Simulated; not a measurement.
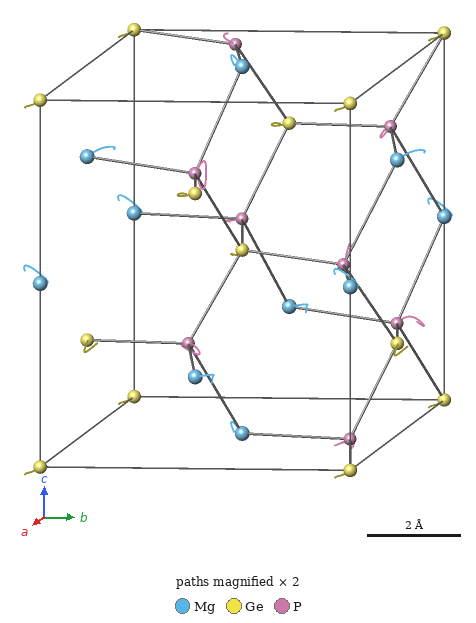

Molecular dynamics of a 16-atom cell of MgGeP$_{2}$ (set up in I-42d), 99 fs long. Lines trace each atom's path, in the colour of its element; spheres stand at the starting positions. The excursions are magnified 2 times. Seen slightly off an axis in the simulation cell.

Theory: DFT PBE, scalar-relativistic, plane waves, PAW. Run with plane-wave cutoff 420 eV; k-point mesh 2 × 2 × 2; Fermi-Dirac smearing 0.0689 eV; volume 1.02 times that of the reference cell; constant energy (NVE); velocities drawn for 800 K; time step 3 fs.

Input
```yaml
crystal:
  lattice:
    - [-2.8987127997, -2.8987127997, -5.3472131804]
    - [-2.8987127997, -2.8987127997, 5.3472131804]
    - [-5.7974255993, 5.7974255993, 0.0]
  atoms:
    - { symbol: Mg, position: [0.0, 0.0, 0.5] }
    - { symbol: Mg, position: [0.5, 0.5, 0.0] }
    - { symbol: Mg, position: [0.0, 0.5, 0.25] }
    - { symbol: Mg, position: [0.5, 0.0, 0.75] }
    - { symbol: Ge, position: [0.5, 0.5, 0.5] }
    - { symbol: Ge, position: [0.0, 0.0, 0.0] }
    - { symbol: Ge, position: [0.0, 0.5, 0.75] }
    - { symbol: Ge, position: [0.5, 0.0, 0.25] }
    - { symbol: P, position: [0.60978157, 0.85978157, 0.48478157] }
    - { symbol: P, position: [0.10978157, 0.35978157, 0.98478157] }
    - { symbol: P, position: [0.14021843, 0.39021843, 0.51521843] }
    - { symbol: P, position: [0.64021843, 0.89021843, 0.01521843] }
    - { symbol: P, position: [0.14021843, 0.89021843, 0.23478157] }
    - { symbol: P, position: [0.64021843, 0.39021843, 0.73478157] }
    - { symbol: P, position: [0.10978157, 0.85978157, 0.76521843] }
    - { symbol: P, position: [0.60978157, 0.35978157, 0.26521843] }
basis:
  ecutwfc: 420
kpoints:
  mp_grid: { grid: [2, 2, 2], shift: [0.5, 0.5, 0.5] }
hamiltonian:
  xc: pbe
scf:
  occupations: { method: fermi_dirac, width: 0.0689 }
  lower_state_search: "off"
  convergence: { dr2_threshold: 1.0e-07 }
output:
  forces: true
  stress: true
md:
  timestep: 3.0
  n_steps: 33
  ensemble: nve
  temperature: 800.0
  initial_velocities: maxwell_boltzmann
  seed: 11286
```

Run as
```bash
dft run input.yaml --threads 4 --pin off --max-ram 5120MiB --backend cpu --events-out ev --progress --plain --runs-dir out
```

Question: What do the traces tell about the motion?

Answer: Root-mean-square distances from the starting positions over the second half, with the common drift of all atoms taken out: Mg 0.30 Å, P 0.23 Å, Ge 0.17 Å. The run lasts only 99 fs, too short to tell vibration from diffusion.

Timing: the PBE dynamics run behind this (16 atoms in its input) took 2.5 min of wall time on 4 threads of Arm Neoverse N1, with a peak memory of 0.92 GiB. The host was shared, and the program was a development build.
